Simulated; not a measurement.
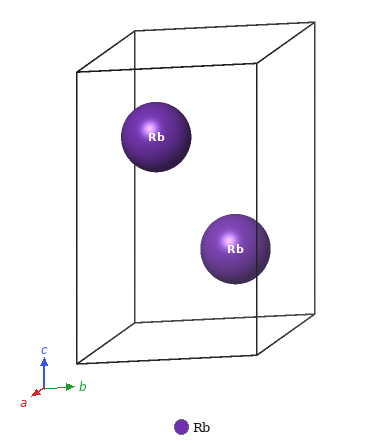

Drawn in the spheres-only manner and seen slightly off an axis. Lines trace the edges of the conventional unit cell.

Q: How many atoms make up the cell?

A: 2 (rubidium), counting shared atoms by their share.

Q: Lattice type?

A: Primitive hexagonal lattice; the crystal system is trigonal.

Q: What is the Hermann-Mauguin symbol of the space group?

A: P-3m1 (No. 164), with Rb on 2d.

The cell started as a structure listed in the Materials Project. The cell was then strained or its atoms displaced on purpose. The program was used for an electronic-structure calculation on it.

Timing: the PBE single point behind this (2 atoms in its input) took 15 s of wall time on one thread (processor not recorded). The program was a development build.
